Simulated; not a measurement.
One cell, run at 4 values of the smearing width.
Ti2O (P-3m1, 3 atoms in the cell); the program, DFT PBEsol, scalar-relativistic, plane waves, PAW; cutoff 420 eV, 18×18×10 k-mesh, cold smearing.
ΔE is the free energy less its value at the smallest setting, 0.01 eV.
Dashed lines or grey bands mark the tolerance: 1 meV/atom.
The atoms sit off their equilibrium sites.
Values: 0.3 eV, 0.05 eV, 0.02 eV and 0.01 eV.

**How do the results converge (to 1 meV/atom)?**

The free energy is within 1 meV/atom of the smallest setting's value at every setting shown, 0.3 eV included. The largest deviation is 0.4 meV/atom.

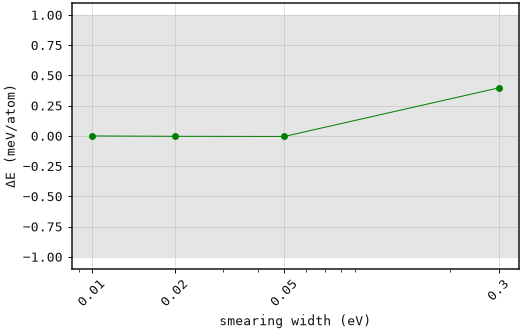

Time and hardware: 4 timed runs behind this (PBEsol single point) needed 26 to 28 s of wall time each, on one thread of Intel Xeon at 2.5 GHz (Skylake/Cascade Lake). Shared hosts; development build.
